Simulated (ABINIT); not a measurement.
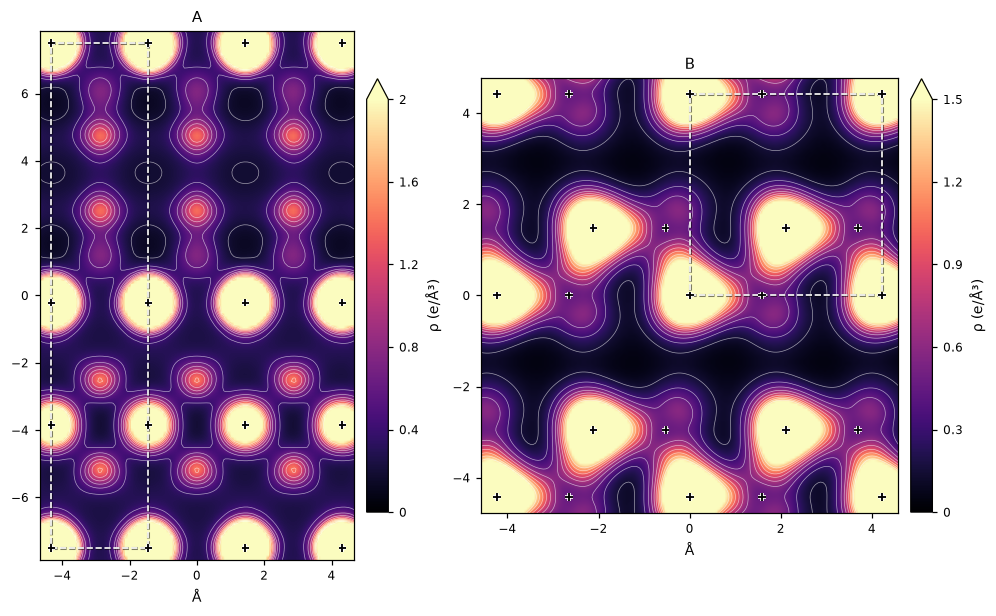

The valence pseudo-density of 2 systems, each on a plane through atoms (crosses mark nuclei in the plane).

All numbers below come from Kohn-Sham DFT of a periodic cell, TB-mBJ, JTH PAW LDA v2.0 (ABINIT).

System 1: BN, the (110) plane of the conventional cell. Space group P6₃mc; a cell that goes back to a database of computed crystals (as listed there, or changed since), not necessarily the ambient phase.

```
CELL_PARAMETERS angstrom
2.55394 0.00000 0.00000
-1.27697 2.21178 0.00000
0.00000 0.00000 4.22685
ATOMIC_POSITIONS crystal
N 0.33333 0.66667 0.12528
N 0.66667 0.33333 0.62528
B 0.33333 0.66667 0.49972
B 0.66667 0.33333 0.99972
```

System 2: Mo2N, the (010) plane of the conventional cell. Space group R-3m; a cell that goes back to a database of computed crystals (as listed there, or changed since), not necessarily the ambient phase.

```yaml
crystal:
  lattice:
    - [2.88156, 0.00000, 0.00000]
    - [-1.44078, 2.49551, 0.00000]
    - [0.00000, 0.00000, 15.00629]
  atoms:
    - { symbol: Mo, position: [0.66667, 0.33333, 0.09044] }
    - { symbol: Mo, position: [0.33333, 0.66667, 0.42378] }
    - { symbol: Mo, position: [0.00000, 0.00000, 0.75711] }
    - { symbol: Mo, position: [0.00000, 0.00000, 0.24289] }
    - { symbol: Mo, position: [0.66667, 0.33333, 0.57622] }
    - { symbol: Mo, position: [0.33333, 0.66667, 0.90956] }
    - { symbol: N, position: [0.00000, 0.00000, 0.00000] }
    - { symbol: N, position: [0.66667, 0.33333, 0.33333] }
    - { symbol: N, position: [0.33333, 0.66667, 0.66667] }
```

> Match each panel to its system.

Panel A is system 2, Mo2N: the plane holds Mo and N. Mo–Mo (2.88 Å): ρ at the midpoint is about 0.29 e/Å³. Panel B is system 1, BN: the plane holds N and B. B–N (1.57 Å): the density is about 1.6 e/Å³ at the midpoint.

Timing: of two timed runs behind this (TB-mBJ band structure; inputs of 3 to 4 atoms), the shorter took 7.2 min of wall time and the longer 23 min, on one thread of Arm Neoverse V1 or Arm Neoverse V2. Launch command: `abinit run.abi > log 2>&1`. The hosts were shared, so the times are rough.
